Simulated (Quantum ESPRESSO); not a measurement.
**Run report: SiO$_{2}$, single-point calculation (part 2 of 2)**

The same run, continued: SiO$_{2}$ (12 atoms in the cell); Kohn-Sham DFT of a periodic cell, PBE, SG15 PBE 1.2, no spin polarisation (Quantum ESPRESSO 7.5); cutoff 1197.3 eV, 4×4×4 k-mesh, fermi-dirac of 0.05 eV. The structure derives from an entry of the Crystallography Open Database.

Geometry of the input (Å; fractional positions):
```
-5.1085  3.9790  2.4783
5.1085  -3.9790  2.4783
5.1085  3.9790  -2.4783
Si 0.1434  0.8982  0.0416
Si 0.8566  0.1018  0.9584
Si 0.1434  0.6018  0.7452
Si 0.8566  0.3982  0.2548
O  0.9057  0.9057  -0.0000
O  0.9057  0.4057  0.5000
O  0.0339  0.7084  0.8255
O  0.8830  0.2084  0.1745
O  0.1246  0.7359  0.2301
O  0.5058  0.8946  0.7699
O  0.1246  0.3946  0.8887
O  0.5058  0.2359  0.1113
```

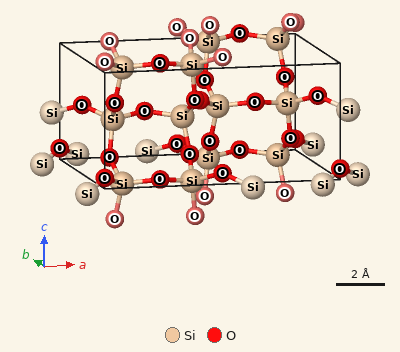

The structure (ball-and-stick view of the cell 2 times as large as that of the calculation, set on its symmetry axes, seen slightly off an axis; neighbours outside the cell are drawn fainter).

## What the program printed, continued
```
          k = 0.1697 0.2178 0.0000 ( 18955 PWs)   bands (ev):

   -19.3381 -18.6050 -18.0337 -17.6977 -17.3375 -17.3136 -17.2786 -17.2492
    -8.4851  -7.9360  -7.0410  -5.6577  -5.4550  -5.2659  -5.1815  -4.8235
    -3.5069  -2.9074  -2.5885  -2.3659  -2.1461  -2.0256  -1.9053  -1.7356
    -1.5812  -1.4035  -1.3418  -1.0118  -0.9388  -0.7081  -0.4821  -0.2953
     6.0701   8.2623   9.1999   9.3277   9.3627   9.7598   9.8455  10.2500
    10.4063  10.4785  10.9614

          k =-0.3393-0.4356 0.0000 ( 18938 PWs)   bands (ev):

   -19.2416 -18.7868 -18.0508 -17.6091 -17.3201 -17.2937 -17.2778 -17.2600
    -8.6908  -7.9290  -6.7109  -5.7563  -5.3720  -5.2718  -5.0374  -5.0356
    -3.4508  -2.9512  -2.4982  -2.4206  -2.3413  -2.1039  -1.8059  -1.7897
    -1.5932  -1.4839  -1.3477  -1.0329  -0.7822  -0.7728  -0.3930  -0.2586
     6.8123   7.2954   9.1190   9.3253   9.4749   9.7897   9.9211  10.1041
    10.3915  10.7158  11.0092

          k = 0.1697-0.0000 0.3497 ( 18979 PWs)   bands (ev):

   -19.2391 -18.3311 -18.2786 -17.8720 -17.3455 -17.3219 -17.2904 -17.2634
    -8.2083  -7.6509  -7.3821  -5.7289  -5.3956  -5.2259  -5.0966  -4.7201
    -3.4923  -3.1010  -2.8037  -2.3669  -2.1927  -1.9920  -1.8679  -1.7637
    -1.6323  -1.3932  -1.2963  -1.0985  -0.9439  -0.8317  -0.4769  -0.2471
     6.4409   8.9603   9.1057   9.2934   9.3150   9.6274   9.7521   9.9668
    10.2392  10.7214  11.0448

          k = 0.3393 0.2178 0.3497 ( 18962 PWs)   bands (ev):

   -19.1320 -18.6231 -18.2609 -17.7085 -17.3306 -17.3182 -17.2901 -17.2643
    -8.5351  -7.6531  -6.8729  -5.8760  -5.3788  -5.1859  -4.9940  -4.8730
    -3.4354  -3.2077  -2.6941  -2.4026  -2.2627  -2.2187  -1.8025  -1.7693
    -1.5933  -1.4083  -1.2662  -1.1121  -0.9871  -0.8675  -0.3146  -0.2324
     6.9875   8.1616   9.0689   9.2565   9.3541   9.6324   9.7537   9.9049
    10.5491  10.6936  10.9586

          k =-0.1697-0.4356 0.3497 ( 18949 PWs)   bands (ev):

   -19.1192 -18.6670 -18.2198 -17.7157 -17.3422 -17.3054 -17.2935 -17.2649
    -8.5350  -7.7084  -6.7544  -5.9401  -5.3326  -5.1645  -5.1044  -4.8297
    -3.4617  -3.1691  -2.6228  -2.5619  -2.3720  -2.0808  -1.8150  -1.7234
    -1.5560  -1.4394  -1.3039  -1.0574  -0.9459  -0.8533  -0.4377  -0.1712
     7.1569   7.9437   8.8851   9.2010   9.3780   9.5990   9.8288  10.0859
    10.3720  10.7676  11.0370

          k = 0.0000-0.2178 0.3497 ( 18980 PWs)   bands (ev):

   -19.2326 -18.4406 -18.1405 -17.9048 -17.3543 -17.3080 -17.2979 -17.2630
    -8.1824  -7.8134  -7.2098  -5.7595  -5.3622  -5.2069  -5.1633  -4.7117
    -3.5102  -3.0627  -2.7883  -2.4501  -2.2962  -1.9253  -1.8346  -1.7508
    -1.5364  -1.4510  -1.3246  -1.0369  -0.9417  -0.7388  -0.6361  -0.2126
     6.5064   8.8318   8.8871   9.1860   9.4534   9.5875   9.7866  10.0164
    10.5197  10.5522  11.0602

          k =-0.3393 0.0000-0.6994 ( 18940 PWs)   bands (ev):

   -18.8036 -18.8036 -18.0863 -18.0863 -17.3328 -17.3328 -17.2850 -17.2850
    -7.9968  -7.9968  -6.4402  -6.4402  -5.1220  -5.1220  -4.8883  -4.8883
    -3.3808  -3.3808  -2.7546  -2.7546  -2.1882  -2.1882  -1.8479  -1.8479
    -1.5225  -1.5225  -1.1818  -1.1818  -0.9622  -0.9622  -0.2401  -0.2401
     8.0452   8.0452   9.0643   9.0643   9.4963   9.4963   9.6572   9.6572
    10.3853  10.3853  11.1933

          k =-0.1697 0.2178-0.6994 ( 18973 PWs)   bands (ev):

   -18.8944 -18.6584 -18.2731 -17.9551 -17.3474 -17.3156 -17.2902 -17.2800
    -8.2772  -7.6280  -6.7136  -6.2171  -5.1854  -5.0814  -4.9989  -4.7863
    -3.4523  -3.3130  -2.7775  -2.7577  -2.3283  -2.0370  -1.9479  -1.7906
    -1.5349  -1.4687  -1.2074  -1.1105  -0.9989  -0.9082  -0.3847  -0.1411
     7.8815   8.5047   8.8540   9.0202   9.1860   9.4773   9.6619   9.7947
    10.2033  10.4687  11.0989

          k =-0.6786-0.4356-0.6994 ( 18986 PWs)   bands (ev):

   -18.9240 -18.5110 -18.4357 -17.9125 -17.3545 -17.3041 -17.2954 -17.2759
    -8.3871  -7.3358  -6.9699  -6.0928  -5.2355  -5.1401  -4.9587  -4.7632
    -3.4760  -3.2942  -2.8018  -2.7607  -2.3811  -2.0321  -1.9523  -1.7072
    -1.5187  -1.4765  -1.2791  -1.0309  -0.9960  -0.8419  -0.5345  -0.0765
     7.9429   8.6216   8.8941   8.9076   8.9889   9.5497   9.7018   9.8106
     9.8191  10.5414  11.0975

          k = 0.3393 0.4356 0.6994 ( 18956 PWs)   bands (ev):

   -18.8004 -18.8004 -18.0950 -18.0950 -17.3274 -17.3274 -17.2843 -17.2843
    -8.0236  -8.0236  -6.3780  -6.3780  -5.1078  -5.1078  -4.9355  -4.9355
    -3.3861  -3.3861  -2.7543  -2.7543  -2.1892  -2.1892  -1.9573  -1.9573
    -1.3797  -1.3797  -1.1932  -1.1932  -0.9756  -0.9756  -0.2437  -0.2437
     8.3420   8.3420   8.7822   8.7822   9.3217   9.3217   9.6265   9.6265
    10.2828  10.2829  11.1178

          k = 0.0000 0.0000 0.6994 ( 18964 PWs)   bands (ev):

   -18.9284 -18.5038 -18.4429 -17.8948 -17.3578 -17.3155 -17.2891 -17.2822
    -8.3572  -7.2867  -7.0252  -6.2076  -5.1955  -5.0806  -5.0254  -4.7065
    -3.4858  -3.2719  -2.7868  -2.7719  -2.3829  -1.9170  -1.8843  -1.6828
    -1.6514  -1.6238  -1.1492  -1.1450  -0.9491  -0.9044  -0.4097  -0.1449
     7.6584   8.6966   8.8498   8.8798   9.2354   9.4242   9.8431  10.1911
    10.2583  10.5135  11.0802

          k =-0.6786-0.2178-0.3497 ( 18963 PWs)   bands (ev):

   -18.9769 -18.7512 -18.4509 -17.5205 -17.3581 -17.2972 -17.2861 -17.2712
    -8.8570  -7.2432  -6.5311  -6.3305  -5.3928  -5.1156  -5.0821  -4.7659
    -3.4397  -3.2802  -2.6542  -2.4815  -2.4070  -2.0703  -1.8249  -1.6721
    -1.6240  -1.4693  -1.3925  -1.0745  -0.9248  -0.8818  -0.3456  -0.1104
     7.7957   8.0929   8.1542   8.9434   9.4830   9.5148   9.6026  10.3901
    10.3943  10.8850  11.1481

          k =-0.5090 0.0000-0.3497 ( 18949 PWs)   bands (ev):

   -19.0126 -18.6381 -18.5325 -17.5222 -17.3484 -17.2987 -17.2903 -17.2695
    -8.8546  -6.9994  -6.9782  -6.1271  -5.4185  -5.1796  -4.9541  -4.8070
    -3.3852  -3.3391  -2.6784  -2.4339  -2.2317  -2.2292  -1.8273  -1.7000
    -1.6219  -1.4954  -1.3413  -1.0628  -1.0367  -0.8659  -0.2284  -0.1782
     7.3656   8.5481   8.6199   8.6676   9.3523   9.5464   9.7749  10.0550
    10.6521  10.7727  11.1784

          k = 0.0000 0.4356 0.0000 ( 18904 PWs)   bands (ev):

   -19.2519 -18.7509 -18.1193 -17.5357 -17.3365 -17.3172 -17.2715 -17.2561
    -8.7648  -7.8121  -6.6639  -5.8637  -5.4035  -5.3244  -5.1341  -4.8384
    -3.4965  -2.9543  -2.4972  -2.4375  -2.3056  -2.0307  -1.8103  -1.7086
    -1.7006  -1.4936  -1.3532  -1.0005  -0.7949  -0.7156  -0.5016  -0.2207
     6.5709   8.1372   8.2174   9.3063   9.3103   9.5889  10.2459  10.3184
    10.5822  10.7799  11.0976

          k =-0.5090-0.2178 0.0000 ( 18911 PWs)   bands (ev):

   -19.1661 -18.8204 -18.2663 -17.4198 -17.3298 -17.2921 -17.2692 -17.2596
    -9.0017  -7.5499  -6.6018  -5.8699  -5.5201  -5.2930  -5.0729  -4.8399
    -3.4281  -3.0455  -2.5275  -2.4682  -2.2953  -2.0569  -1.9518  -1.7651
    -1.5971  -1.4696  -1.3231  -1.0773  -0.9239  -0.6930  -0.2994  -0.1889
     7.0164   7.6229   8.5149   9.2196   9.3318   9.4652  10.1107  10.4537
    10.5471  10.8343  11.1045

          k =-0.3393 0.0000 0.0000 ( 18949 PWs)   bands (ev):

   -19.2864 -18.6068 -18.2783 -17.5028 -17.3251 -17.3219 -17.2662 -17.2503
    -8.8376  -7.4558  -7.1099  -5.6036  -5.5016  -5.4162  -4.9825  -4.8859
    -3.4542  -2.9946  -2.5773  -2.3164  -2.3103  -2.0413  -1.8403  -1.8331
    -1.6210  -1.3539  -1.2819  -1.1265  -1.0186  -0.6923  -0.3143  -0.2560
     6.2668   8.5263   8.9081   9.1867   9.3211   9.5507  10.0074  10.2224
    10.3585  10.7335  10.8247

          k =-0.6786-0.8712-1.3988 ( 18920 PWs)   bands (ev):

   -19.0134 -18.9327 -18.4153 -17.3402 -17.3060 -17.2728 -17.2715 -17.2545
    -9.2028  -7.2857  -6.3307  -6.1523  -5.6280  -5.2764  -5.1034  -4.7118
    -3.3808  -3.1589  -2.5804  -2.4672  -2.2043  -2.1434  -2.0259  -1.7899
    -1.5354  -1.4750  -1.2883  -1.0988  -1.0554  -0.6522  -0.1816  -0.1604
     7.5984   7.6417   8.2486   8.5757   9.2846   9.5741  10.2641  10.6710
    10.7101  10.7426  10.9624

     the Fermi energy is     3.7940 ev

!    total energy              =    -288.38234476 Ry
     estimated scf accuracy    <          2.5E-10 Ry
     smearing contrib. (-TS)   =       0.00000000 Ry
     internal energy E=F+TS    =    -288.38234476 Ry

     The total energy is F=E-TS. E is the sum of the following terms:
     one-electron contribution =    -268.91443410 Ry
     hartree contribution      =     162.18180830 Ry
     xc contribution           =     -67.55770800 Ry
     ewald contribution        =    -114.09201096 Ry

     convergence has been achieved in  11 iterations

     Forces acting on atoms (cartesian axes, Ry/au):

     atom    1 type  1   force =     0.00744741   -0.00512680    0.00130138
     atom    2 type  1   force =    -0.00744741    0.00512680    0.00130138
     atom    3 type  1   force =    -0.00744741   -0.00512680    0.00130138
     atom    4 type  1   force =     0.00744741    0.00512680    0.00130138
     atom    5 type  2   force =    -0.00000000   -0.00000000    0.00227553
     atom    6 type  2   force =     0.00000000    0.00000000    0.00227553
     atom    7 type  2   force =    -0.00000000   -0.01642683   -0.00768208
     atom    8 type  2   force =     0.00000000    0.01642683   -0.00768208
     atom    9 type  2   force =     0.00711553    0.00731664    0.00140190
     atom   10 type  2   force =    -0.00711553   -0.00731664    0.00140190
     atom   11 type  2   force =    -0.00711553    0.00731664    0.00140190
     atom   12 type  2   force =     0.00711553   -0.00731664    0.00140190

     Total force =     0.037767     Total SCF correction =     0.000018

     Computing stress (Cartesian axis) and pressure

          total   stress  (Ry/bohr**3)                   (kbar)     P=       38.95
   0.00026730   0.00000000   0.00000000           39.32        0.00        0.00
  -0.00000000   0.00029095   0.00000000           -0.00       42.80        0.00
  -0.00000000  -0.00000000   0.00023612           -0.00       -0.00       34.73

=------------------------------------------------------------------------------=
   JOB DONE.
=------------------------------------------------------------------------------=
```

## Results in brief

```json
{"quantity": "outcome", "value": "converged"}
{"quantity": "space group (tolerance 0.01 Å)", "value": "Ima2 (46)"}
{"quantity": "electrons treated", "value": "64"}
{"quantity": "free energy", "value": "−3923.6417 eV"}
{"quantity": "Fermi energy", "value": "3.794 eV"}
{"quantity": "gap on the k-point mesh", "value": "5.77 eV"}
{"quantity": "pressure", "value": "3.90 GPa"}
{"quantity": "largest force (length of the vector)", "value": "0.466 eV/Å"}
{"quantity": "hardware", "value": "2 threads of Arm Neoverse V2, 24 GiB of memory available, shared host"}
{"quantity": "wall time", "value": "3.1 min (CPU time 6.2 min)"}
{"quantity": "peak memory", "value": "0.72 GiB"}
```

Notes on the run: negative rho.
